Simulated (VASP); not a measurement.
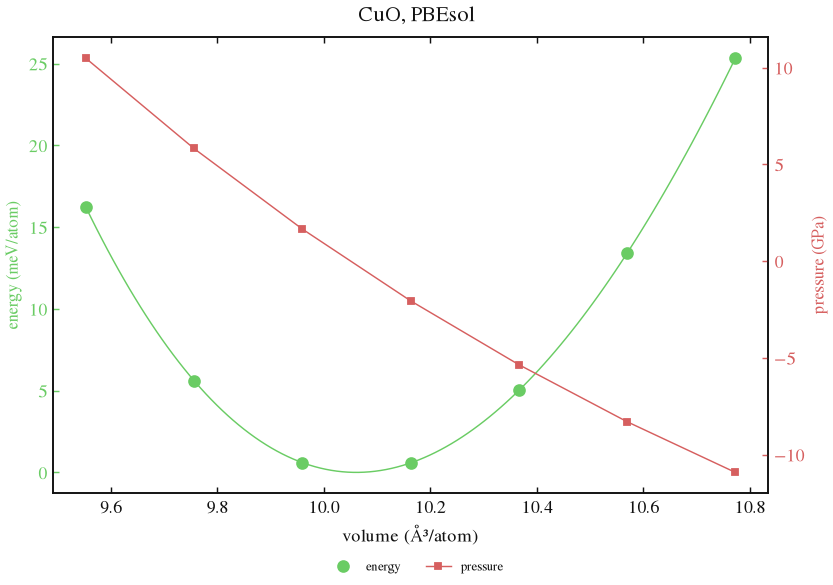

The figure shows the energy and pressure against volume for CuO, space group Cc (No. 9).

Cell as given: a = 2.904 Å, b = 2.904 Å, c = 5.132 Å, α = 97.78°, β = 97.78°, γ = 72.32°; 4 atoms.

Method: plane-wave DFT, no spin polarisation; energies at scaled volumes of the given cell, shape and fractions fixed, counted from the fit's minimum, third-order Birch-Murnaghan fit (VASP 6.6.1). Level: PBEsol.

```csv
setting,value
k mesh,10×10×5
occupations,Fermi–Dirac
smearing width,0.05 eV
potentials,"VASP PAW PBE potentials, recommended"
wave cutoff,520 eV
```

What equilibrium volume and bulk modulus follow from the curve?

A third-order Birch–Murnaghan fit gives V0 = 10.06 Å³/atom, B0 = 184 GPa and B′ = 4.7.

How does the pressure vary with volume?

It falls from 10.49 GPa at volume 9.55 Å³/atom to −10.92 GPa at 10.77 Å³/atom, and changes sign near 10.05 Å³/atom.

Limits of the calculation: the atomic fractions, and in a volume scan the shape, are frozen while scaling, which makes layered, chain and framework solids too stiff.

Wall times with 4 atoms in the input: PBEsol equation of state (7 runs), 55 s to 6.9 min each; PBEsol single point, 60 s. They ran on one MPI rank of Intel Xeon 6975P-C (Granite Rapids). Launch command: `mpirun -np 1 vasp_std > vasp.out`. The times give a sense of scale, and aren't a controlled comparison. The hosts were shared, so the times are rough.
